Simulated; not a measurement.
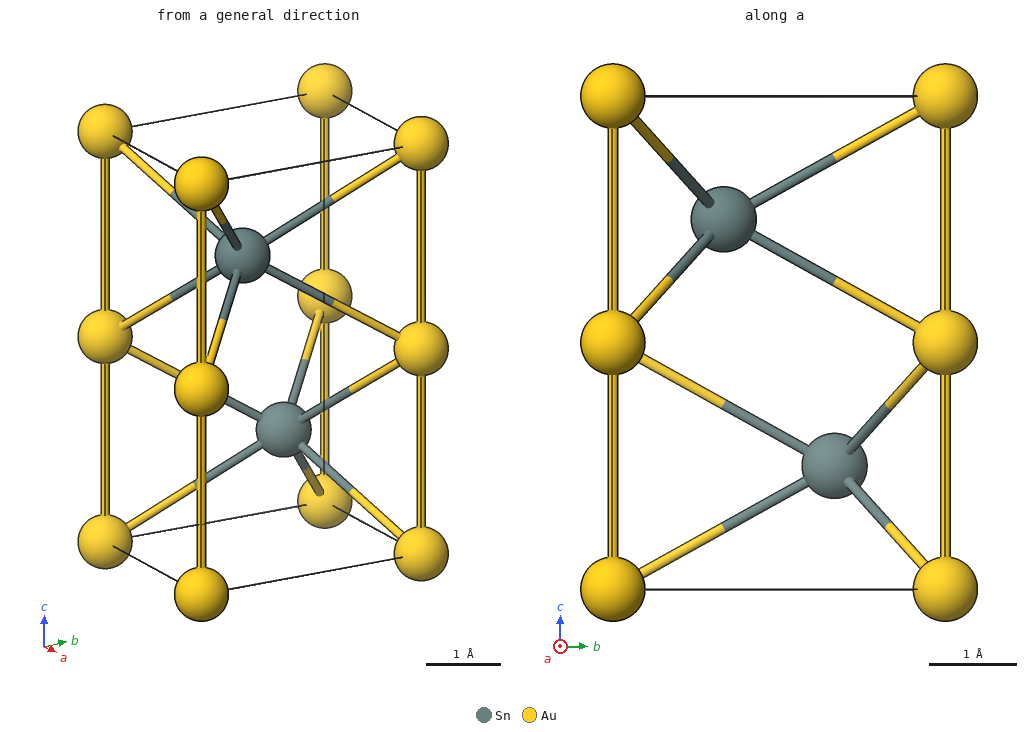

Crystal structure, ball-and-stick style, seen from a general direction and along the a axis. The edges of the conventional unit cell are marked.

The box has a = 4.414 Å, b = 4.414 Å, c = 5.670 Å, α = 90.00°, β = 90.00°, γ = 120.00°.

Question: Work out the formula from the picture.

Answer: SnAu. The cell holds 2 Sn, 2 Au, counting shared atoms by their share.

Question: What is the Hermann-Mauguin symbol of the space group?

Answer: P6_3/mmc (No. 194), with Sn on 2c and Au on 2a.

Question: What is the name of this structure type?

Answer: Nickel arsenide (NiAs) type.

Question: To which atoms is each Sn bonded?

Answer: Each Sn has six Au at about 2.9 Å.

The structure was taken from a structure based on an entry of the Crystallography Open Database. Earlier steps of the study may have refined or changed the cell and positions. The program was used for an electronic-structure calculation on it.

Cost: a run of the PBE single point behind this (4 atoms in its input) took 98 s on one thread of Intel Xeon at 2.5 GHz (Skylake/Cascade Lake), with a peak memory of 0.64 GiB. The host was shared, so the time is rough. The program was a development build.
